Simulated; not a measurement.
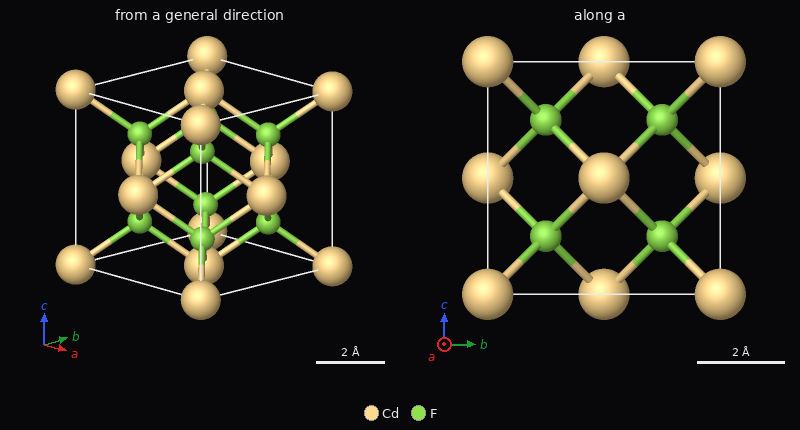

Shown here is a ball-and-stick view of the crystal, taken from a general direction and along the a axis. The conventional unit cell is outlined; an atom on or near a face, edge or corner is repeated at each equivalent position.

Unit-cell dimensions: a = 5.388 Å, b = 5.388 Å, c = 5.388 Å, α = 90.00°, β = 90.00°, γ = 90.00°.

Bonds shown: Cd–F up to 2.61 Å (cut-off distances).

The composition is CdF2.

Q: What are the crystal system and the lattice centring?

A: Face-centred cubic.

Q: Which of the 230 space groups is it?

A: Fm-3m (No. 225), with Cd on 4a and F on 8c.

Q: Structure type?

A: Fluorite (CaF₂ type).

Q: How many neighbours does F have, and of what kind?

A: Each F has four Cd in a tetrahedral arrangement at about 2.3 Å.

Q: How do the bonded atoms link up through the crystal?

A: The bonds build a three-dimensional framework.

Starting structure: a structure as deposited in the Crystallography Open Database. Earlier steps of the study may have refined or changed the cell and positions. It went into a calculation with the program.

Timing: a run of the PBE+D3(BJ) single point behind this (3 atoms in its input) needed 0.74 s of wall time on 4 threads of Arm Neoverse N1, with a peak memory of 0.34 GiB. Command: `dft run input.yaml --threads 4 --pin off --max-ram 9216MiB --backend cpu --events-out ev --progress --plain --runs-dir out`. The host was shared, and the program was a development build.
